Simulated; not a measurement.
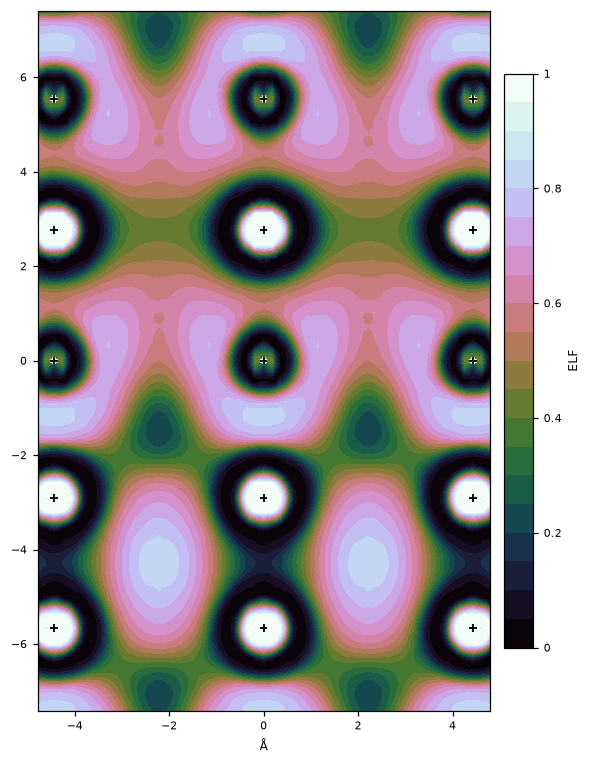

The ELF on a plane through atoms (crosses mark nuclei in the plane).

Theory: Kohn-Sham DFT of a periodic cell, PBE, built-in PAW.

Candidates:
A. Li3Al2, a = 4.43 Å, b = 4.43 Å, c = 14.12 Å, α = 90.00°, β = 90.00°, γ = 120.00°. Space group R-3m; a structure from a database of computed crystals, not necessarily the ambient phase.
B. ZnCdSe2, a = 4.22 Å, b = 4.22 Å, c = 6.93 Å, α = 90.00°, β = 90.00°, γ = 120.00°. Space group P3m1; a structure from a database of computed crystals, not necessarily the ambient phase.
C. TiAl, a = 3.18 Å, b = 3.18 Å, c = 3.18 Å, α = 90.00°, β = 90.00°, γ = 90.00°. Space group Pm-3m; a structure from a database of computed crystals, not necessarily the ambient phase.

> Which candidate gave the map?

Candidate A: Li3Al2 on the (100) plane of the conventional cell, which holds Al and Li. Li–Li (2.76 Å): the ELF is about 0.15 at the midpoint; no localised pair shows between them. Li–Al (2.91 Å): the ELF peaks at about 0.80 in the valence shell of Al, 1.2 Å from its nucleus, and is about 0.80 at the midpoint.

Cost: 3 timed runs behind this (PBE single point; inputs of 2 to 5 atoms) took 0.65 to 5.7 s of wall time each, on 1 to 2 threads of various AMD EPYC and Intel Xeon processors. The hosts were shared, and the program was a development build.
